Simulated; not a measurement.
# GeS2: relaxation and properties, part 2 of 3

The task, for GeS2: find the equilibrium cell, see whether it has a gap, which orbitals make up the states near it and how charge is shared and get the carriers' masses.

DFT r2SCAN, scalar-relativistic, plane waves, PAW. The steps go on from the part before.

## (4) Bands, states and charges

The input, input.yaml:

```yaml
crystal:
  lattice:
    - [-2.8390662249, 2.8390662249, 4.5078427936]
    - [2.8390662249, -2.8390662249, 4.5078427936]
    - [2.8390662249, 2.8390662249, -4.5078427936]
  atoms:
    - { symbol: Ge, position: [0.0, 0.0, 0.0] }
    - { symbol: Ge, position: [0.75, 0.25, 0.5] }
    - { symbol: S, position: [0.375, 0.3531360649, 0.4781360649] }
    - { symbol: S, position: [0.6468639351, 0.125, 0.0218639351] }
    - { symbol: S, position: [0.875, 0.8968639351, 0.5218639351] }
    - { symbol: S, position: [0.1031360649, 0.625, 0.9781360649] }
basis:
  ecutwfc: 500
kpoints:
  mp_grid: { grid: [6, 6, 6] }
  band_path:
    path:
      - [[0.0, 0.0, 0.0], [0.0, 0.0, 0.5], [0.25, 0.25, 0.25], [0.0, 0.5, 0.0], [0.0, 0.0, 0.0], [0.5, 0.5, -0.5], [0.34916388, 0.65083612, -0.34916388]]
      - [[-0.34916388, 0.34916388, 0.34916388], [0.0, 0.0, 0.0]]
      - [[0.0, 0.0, 0.5], [-0.19832777, 0.19832777, 0.5]]
      - [[0.5, 0.5, -0.19832777], [0.5, 0.5, -0.5]]
    npoints: 14
hamiltonian:
  xc: r2scan
scf:
  occupations: { method: gaussian, width: 0.02 }
  n_extra_bands: 15
output:
  forces: true
  stress: true
  eigenvalues: true
  populations: true
  dos: { projected: true, de: 0.02, nscf_kmesh: { grid: [9, 9, 9] } }
  bader: true
  write_density: true
  write_potential: true
  elf: true
  volumetric_format: npy
```

Run with:

```bash
$ dft run input.yaml --threads 1 --pin off --max-ram 2560MiB --backend cpu --events-out ev --progress --plain --runs-dir out
```

Log:

```text
Warning: RAYON_NUM_THREADS=1 ignored (pool sized by the plan → 1); use --threads N
scf.n_extra_bands = 15 over 26 filled bands (N_el = 52.0): the run solves 41 bands
Engine: dft, x86_64-unknown-linux-gnu
Pseudopotentials: kind: paw
Pseudopotential: Ge, paw, valence charge 14, recommended cutoff 500 eV (meta_gga), Ge.paw
Pseudopotential: S, paw, valence charge 6, recommended cutoff 500 eV (meta_gga), S.paw
Functional definition: r2SCAN
  parameter k0 = 0.174
  parameter k1 = 0.065
  parameter a1 = 4.9479
  exchange = r2scan_x(k0 = k0, k1 = k1, a1 = a1)
  correlation = r2scan_c
Crystal: 6 atoms, lattice volume = 145.338 Å³
Basis set: ecut = 500 eV, 3705 PW (Γ), exchange–correlation on 180×180×180 points (64 copies of the dense FFT grid, shifted against one another)
Bands: 41, of which v1, the nominal top of the filled ones, is band 26 counted from 1 (25 counted from 0)
Symmetry: 8 space group operations
Space group: I-42d (ITA 122), of the structure as read, at distance tolerance 5.3e-5 Å
k-points: 30 of 216 (time reversal used)
Non-local potential: Ge, projectors of the file, l = 0: 2, l = 1: 2, l = 2: 3, l = 3: 1
Non-local potential: S, projectors of the file, l = 0: 2, l = 1: 2, l = 2: 2
PAW form: soft (Blöchl's): semilocal exchange-correlation on the pseudo side does not see the compensation charge
PAW frozen core: Ge, regenerated for the run's functional (the file was generated under x = pbe(κ = 0.804, μ = 0.2195149727645171), c = pbe(β = 0.06672455060314922))
PAW frozen core: S, regenerated for the run's functional (the file was generated under x = pbe(κ = 0.804, μ = 0.2195149727645171), c = pbe(β = 0.06672455060314922))
PAW one-centre angular grid: Ge, 590 points (default); XC on 160 Gauss nodes
PAW one-centre angular grid: S, 302 points (default); XC on 160 Gauss nodes
Initial density: superposition of atomic densities (neutral atoms: chi_scale 0, normalization atom), corrected by the library's trained network
Initial wavefunctions: pseudopotential atomic-orbital guess
Functional: x = r2scan, c = r2scan; τ floored in thin density (d = 2e-4 eV/Å³)
SCF iter   1: F=—  HF=-12231.422552 eV  |F-HF|=—  |Δ(HF+E_count)|=         —  Δρ=5.59e-3  dr2=2.62e-2  dr2_τ=4.98e-2  ethr=1.77e-3  ⟨swp⟩=6.2  Hψ=5720  notcnv=0  defer=70
preconditioner: auto → Resta (q_TF=auto, 2.299 Å⁻¹)  ε∞=2.8  [insulator: Δε(μ)=2.967 eV  Ē_g=12.899 eV  σ=0.020 eV  W_gap=1.00  n_scr=26 (ndim 8)  ℏωp=17.4 eV  f_vac=0.055  D(μ)=0.00/eV (n_scr^D=0)  ε∞_Penn≈2.8]
SCF iter   2: F=—  HF=-12231.447534 eV  |F-HF|=—  |Δ(HF+E_count)|=   2.50e-2  Δρ=2.63e-3  dr2=8.10e-3  dr2_τ=1.88e-4  ethr=5.03e-5  ⟨swp⟩=3.0  Hψ=2536  notcnv=0  defer=243
SCF iter   3: F=—  HF=-12231.445690 eV  |F-HF|=—  |Δ(HF+E_count)|=   1.84e-3  Δρ=1.20e-3  dr2=1.33e-3  dr2_τ=1.36e-5  ethr=1.56e-5  ⟨swp⟩=3.0  Hψ=1899  notcnv=0  defer=243
SCF iter   4: F=—  HF=-12231.445561 eV  |F-HF|=—  |Δ(HF+E_count)|=   1.29e-4  Δρ=1.09e-4  dr2=1.31e-5  dr2_τ=8.69e-7  ethr=2.56e-6  ⟨swp⟩=3.0  Hψ=1796  notcnv=0  defer=243
SCF iter   5: F=—  HF=-12231.445619 eV  |F-HF|=—  |Δ(HF+E_count)|=   5.75e-5  Δρ=3.45e-5  dr2=2.03e-6  dr2_τ=8.75e-8  ethr=2.51e-8  ⟨swp⟩=2.0  Hψ=1339  notcnv=0  defer=243
SCF iter   6: F=-12231.445620 eV  HF=-12231.445620 eV  |F-HF|=4.54e-8  |Δ(HF+E_count)|=   1.40e-6  Δρ=7.96e-6  dr2=8.57e-8  dr2_τ=8.94e-9  ethr=1.92e-10  ⟨swp⟩=13.9  Hψ=9743  notcnv=0
SCF 1 converged in 6 iterations: F = -12231.445620 eV  dr2 = 8.57e-8
NSCF: frozen V_eff on 130 k-points
NSCF: frozen V_eff on 75 k-points
SCF converged after 6 iterations
Free energy (F): -12231.445620 eV
Harris-Foulkes:  -12231.445620 eV  (|F-HF|=4.54e-8)
Internal energy: -12231.445620 eV  (E = F + TS)
E sigma→0 (E₀):  -12231.445620 eV
Fermi energy:    5.146097 eV
--- Per-component energies (eV) ---
  E_band       = -483.229136
  E_kinetic    = 644.117770
  E_local      = -6678.402632  (includes V_loc(G=0)·N_el)
  E_nonlocal   = 959.034042
  E_hartree    = 2877.769352
  E_xc         = -502.050980
  E_vxc        = -510.112586  (∫ρ·V_xc dr)
  E_paw        = -6510.760503  (= ΣΔE_a)
  E_vpaw       = -679.083667  (= ΣTr[D̂ρ^β])
  E_aug_tail   = 0.000035  (compensation charges beyond the density's cutoff)
  E_vtau       = 25.679212  (kinetic-family band-sum trace: ∫τ·v_τ [+ j·A + Jᵃ·Aᵃ] dr)
  E_ewald      = -3018.542106
  E_core_change = -2.610599  (= ΣΔE_core)
  E_smearing   = -0.000000  (= −TS)
  E_closure    = 0.000000  (closes the sum)
  Σ components = -12231.445620   (vs F -12231.445620, Δ=0.00e0)
--- Forces (eV/Å), atoms counted from 1 ---
  atom   1  Ge    -0.00000000    -0.00000000    -0.00000000
  atom   2  Ge    -0.00000000     0.00000000     0.00000000
  atom   3  S      0.00115428     0.00000000     0.00000000
  atom   4  S     -0.00000000    -0.00115428     0.00000000
  atom   5  S     -0.00115428     0.00000000     0.00000000
  atom   6  S     -0.00000000     0.00115428     0.00000000
  max |Σ_I F_I| component: 7.20e-17 eV/Å
--- Stress (GPa, compression-positive) ---
        0.010693       0.000000       0.000000
        0.000000       0.010693      -0.000000
        0.000000      -0.000000       0.006012
  P = ⅓ Tr σ = 0.0091 GPa (0.091 kbar)
--- Band table (eV; the first three rows and the last of 30) ---
  k-point 0: bands = ["-21.3832", "-21.3659", "-21.3659", "-21.3617", "-21.3419", "-21.3419", "-21.3082", "-21.3069", "-21.3004", "-21.2968", "-11.0592", "-8.5847", "-8.5847", "-8.1078", "-5.5650", "-1.3437", "-1.0863", "-1.0863", "-0.1415", "0.4953", "2.0451", "2.1074", "2.1074", "3.3108", "3.3108", "3.6514", "6.8374", "7.3050", "7.4444", "9.4274", "9.4274", "10.1264", "11.7187", "11.7187", "11.8322", "12.7881", "13.2640", "13.5988", "14.2149", "14.7367", "14.7367"]
  k-point 1: bands = ["-21.3825", "-21.3687", "-21.3643", "-21.3591", "-21.3435", "-21.3433", "-21.3076", "-21.3058", "-21.3009", "-21.2972", "-10.9227", "-8.8372", "-8.6202", "-8.1874", "-5.2717", "-2.0914", "-0.9398", "-0.3523", "0.0852", "0.3901", "2.1258", "2.1449", "2.2583", "2.9015", "3.2291", "3.3917", "7.1566", "7.3950", "7.9016", "9.2318", "9.5653", "10.1686", "11.1224", "11.2536", "12.3208", "12.8804", "13.2824", "13.3303", "13.9488", "14.4249", "14.8222"]
  k-point 2: bands = ["-21.3804", "-21.3729", "-21.3598", "-21.3554", "-21.3476", "-21.3466", "-21.3062", "-21.3032", "-21.3023", "-21.2984", "-10.5395", "-9.3785", "-8.6611", "-8.3988", "-4.5946", "-2.9325", "-0.5051", "0.0274", "0.2156", "0.7498", "1.5600", "2.1813", "2.7127", "2.9039", "3.1862", "3.2332", "7.0761", "7.2314", "8.4140", "9.1460", "9.4952", "9.9487", "10.2497", "11.6323", "12.0150", "12.7392", "13.0708", "13.3936", "14.0481", "14.2974", "14.8241"]
  k-point 29: bands = ["-21.3724", "-21.3724", "-21.3684", "-21.3684", "-21.3391", "-21.3391", "-21.3064", "-21.3064", "-21.3000", "-21.3000", "-9.9787", "-9.9787", "-8.6758", "-8.6758", "-3.5176", "-3.5176", "-0.2686", "-0.2686", "1.4958", "1.4958", "1.7151", "1.7151", "1.8809", "1.8809", "3.3488", "3.3488", "6.6408", "6.6408", "7.7392", "7.7392", "9.5361", "9.5361", "11.6141", "11.6141", "11.8577", "11.8577", "13.6460", "13.6460", "15.1143", "15.1143", "15.6697"]
--- Löwdin populations: 6 sites ---
  site symbol       q [e]
     0     Ge     13.3607
     1     Ge     13.3607
     2      S      6.2303
     3      S      6.2303
     4      S      6.2303
     5      S      6.2303
  spilling = 0.006875 (of n_electrons = 52.000000)
--- Bader charges: 6 sites ---
  site symbol  charge [e]  shift [e]
     0     Ge      1.4184     0.0070
     1     Ge      1.4184     0.0070
     2      S     -0.7092     0.0035
     3      S     -0.7092     0.0035
     4      S     -0.7092     0.0035
     5      S     -0.7092     0.0035
  estimated error of the sums over rays = 4.3e-4 e
```

It took 2.8 min on 1 thread of Intel Xeon Platinum 8488C (Sapphire Rapids), shared host; peak memory 1.1 GiB.

By site:

| atom | Löwdin electrons | Bader charge (e) | Bader volume (Å³) |
| --- | --- | --- | --- |
| Ge1 | 13.36 | +1.42 | 13.0 |
| Ge2 | 13.36 | +1.42 | 13.0 |
| S3 | 6.23 | -0.71 | 29.9 |
| S4 | 6.23 | -0.71 | 29.9 |
| S5 | 6.23 | -0.71 | 29.9 |
| S6 | 6.23 | -0.71 | 29.9 |

The Löwdin counts miss 0.36 of the 52 electrons, which the atomic orbitals do not span, so they are no charges.

From bands.tsv, the levels nearest the gap at the path's corners, in eV from the valence-band top:

| point | band 23 | band 24 | band 25 | band 26 | band 27 | band 28 | band 29 | band 30 |
| --- | --- | --- | --- | --- | --- | --- | --- | --- |
| Γ | -1.54 | -0.34 | -0.34 | 0.00 | 3.19 | 3.65 | 3.79 | 5.78 |
| X | -0.75 | -0.75 | -0.22 | -0.22 | 3.21 | 3.21 | 5.02 | 5.02 |
| P | -0.54 | -0.54 | -0.49 | -0.49 | 3.29 | 3.29 | 4.91 | 4.91 |
| N | -0.93 | -0.88 | -0.39 | -0.26 | 3.50 | 3.66 | 5.02 | 5.22 |
| Γ | -1.54 | -0.34 | -0.34 | 0.00 | 3.19 | 3.65 | 3.79 | 5.78 |
| M | -1.77 | -1.77 | -0.30 | -0.30 | 2.99 | 2.99 | 4.09 | 4.09 |
| S | -1.46 | -0.73 | -0.59 | -0.07 | 3.08 | 3.46 | 4.19 | 5.08 |
| S0 | -1.46 | -0.73 | -0.59 | -0.07 | 3.08 | 3.46 | 4.19 | 5.08 |
| Γ | -1.54 | -0.34 | -0.34 | 0.00 | 3.19 | 3.65 | 3.79 | 5.78 |
| X | -0.75 | -0.75 | -0.22 | -0.22 | 3.21 | 3.21 | 5.02 | 5.02 |
| R | -0.89 | -0.89 | -0.26 | -0.26 | 3.29 | 3.29 | 5.02 | 5.02 |
| G | -0.89 | -0.89 | -0.26 | -0.26 | 3.29 | 3.29 | 5.02 | 5.02 |
| M | -1.77 | -1.77 | -0.30 | -0.30 | 2.99 | 2.99 | 4.09 | 4.09 |

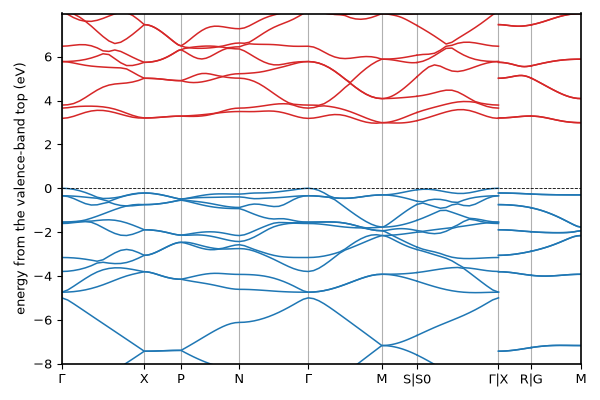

Bands along the path; filled bands blue, empty bands red. Deeper bands lie below the window drawn.

Counts of states by energy window (eV from the valence-band top), total and by projection:

```
from  to  total  Ge 4s  Ge 4p  S 3s  S 3p
  -8  -7   1.01   0.35   0.09  0.18  0.38
  -7  -6   1.54   0.40   0.18  0.33  0.61
  -6  -5   0.31   0.07   0.04  0.06  0.14
  -5  -4   2.41   0.02   0.80  0.07  1.47
  -4  -3   2.78   0.04   0.72  0.15  1.83
  -3  -2   4.64   0.04   0.75  0.29  3.49
  -2  -1   3.65   0.02   0.31  0.14  3.13
  -1   0   6.52   0.02   0.11  0.07  6.23
   0   1   0.00   0.00   0.00  0.00  0.00
   1   2   0.00   0.00   0.00  0.00  0.00
   2   3   0.01   0.00   0.00  0.00  0.01
   3   4   4.02   1.24   0.34  0.18  2.01
   4   5   2.13   0.03   1.12  0.15  0.51
   5   6   3.70   0.04   1.83  0.26  0.92
   6   7   3.10   0.05   1.38  0.16  0.81
   7   8   2.93   0.04   0.95  0.08  0.62
```

A further 29 or so states lie below the table's range.

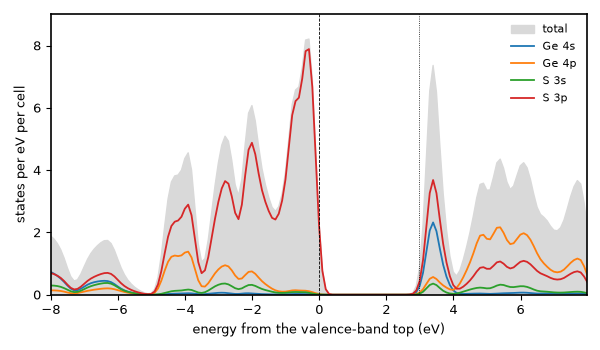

Total and projected density of states, smoothed over about 0.40 eV. The dotted line marks the lowest empty level found on the path.

The maps below are laid out on this run's own conventional cell (a, b, c = 5.678, 5.678, 9.016 Å).

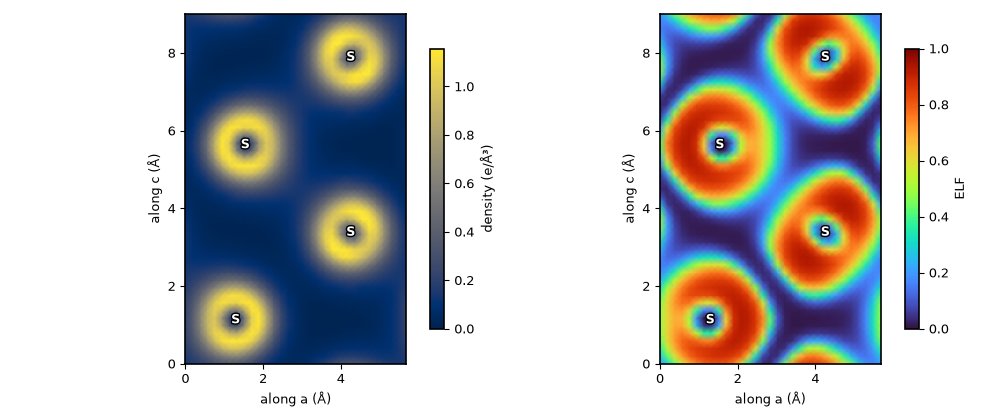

Density (left) and ELF (right) in a lattice plane of the grid's cell (edges 5.68 and 9.02 Å, at 0.250 of the third edge), which holds S. Only atoms in the plane are labelled. Both are smooth fields of the valence electrons: close to the nuclei they are not physical.

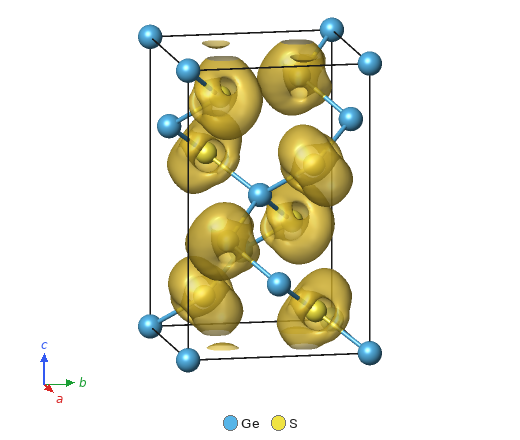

Surface of ELF = 0.79, drawn in one cell.

The highest ELF values outside the cores: 0.94 beside S, off the lines to its neighbours, 0.9 Å from S; 0.85 on the S–Ge line, 0.9 Å from S.

## (5) Band edges anywhere in the zone

The input, input.yaml:

```yaml
crystal:
  lattice:
    - [-2.8390662249, 2.8390662249, 4.5078427936]
    - [2.8390662249, -2.8390662249, 4.5078427936]
    - [2.8390662249, 2.8390662249, -4.5078427936]
  atoms:
    - { symbol: Ge, position: [0.0, 0.0, 0.0] }
    - { symbol: Ge, position: [0.75, 0.25, 0.5] }
    - { symbol: S, position: [0.375, 0.3531360649, 0.4781360649] }
    - { symbol: S, position: [0.6468639351, 0.125, 0.0218639351] }
    - { symbol: S, position: [0.875, 0.8968639351, 0.5218639351] }
    - { symbol: S, position: [0.1031360649, 0.625, 0.9781360649] }
basis:
  ecutwfc: 500
kpoints:
  mp_grid: { grid: [6, 6, 6] }
  band_path: { path: [VBM, CBM], npoints: 2 }
hamiltonian:
  xc: r2scan
scf:
  occupations: { method: gaussian, width: 0.02 }
output:
  forces: false
  stress: false
  eigenvalues: true
checkpoint:
  read: start.run
  write: ck
  compress: false
  write_wavefunctions: false
  write_every: 100000
```

Run with:

```bash
$ dft run input.yaml --threads 1 --pin off --max-ram 2560MiB --backend cpu --events-out ev --progress --plain --runs-dir out
```

Log (excerpt; [...] marks lines left out):

```text
[...]
SCF converged after 2 iterations
Free energy (F): -12231.445620 eV
[...]
E sigma→0 (E₀):  -12231.445620 eV
Fermi energy:    5.146068 eV
[...]
--- Band table (eV; the first three rows and the last of 30) ---
[...]
```

It took 50 s on 1 thread of Intel Xeon Platinum 8488C (Sapphire Rapids), shared host; peak memory 0.78 GiB.

start.run is the saved state of the run that this one goes on from.

(Continued in part 3 of 3.)
